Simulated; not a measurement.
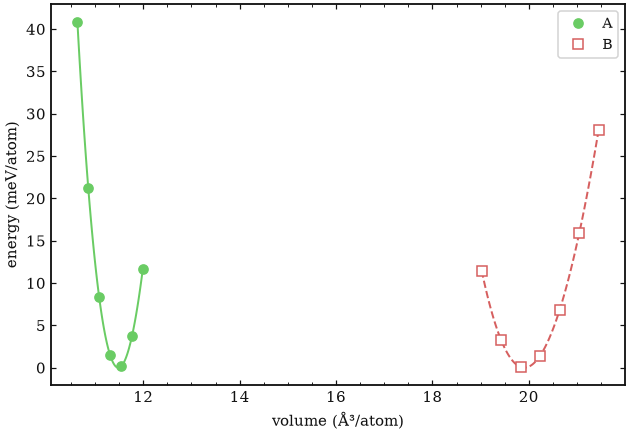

The figure compares two calculations of the energy against volume, each curve from its own zero. The first is for GaP, space group P6_3mc (No. 186).

The cell holds 4 atoms.

Calculation: plane-wave DFT, no spin polarisation; energies at scaled volumes of the given cell, shape and fractions fixed, counted from the fit's minimum, third-order Birch-Murnaghan fit. Level: revPBE with D3(BJ).

k mesh 8×8×4; occupations Fermi–Dirac; smearing width 0.05 eV; potentials built-in PAW; wave cutoff 420 eV; density cutoff 1680 eV.

In the second, P is replaced by N on all its sites, which gives GaN in the same structure. The second calculation uses k mesh 10×10×5.

Question: Which of A and B is the second calculation, and what did the change do?

Answer: A. The equilibrium volume falls from 19.91 to 11.48 Å³/atom (−42 %) and the bulk modulus rises from 86.2 to 180.6 GPa (+110 %).

For both, limits of the calculation: the functional was run on potentials made for another functional; the atomic fractions, and in a volume scan the shape, are frozen while scaling, which makes layered, chain and framework solids too stiff.

V0 and the bulk modulus come from third-order Birch–Murnaghan fits.

Timing: of two timed runs behind this (revPBE+D3(BJ) equation of state; inputs of 4 atoms), the shorter took 9.3 s of wall time and the longer 12 s, on 2 threads of AMD EPYC 9R45 (Zen 5) or Intel Xeon 6975P-C (Granite Rapids). The hosts were shared with other jobs. The program was a development build.
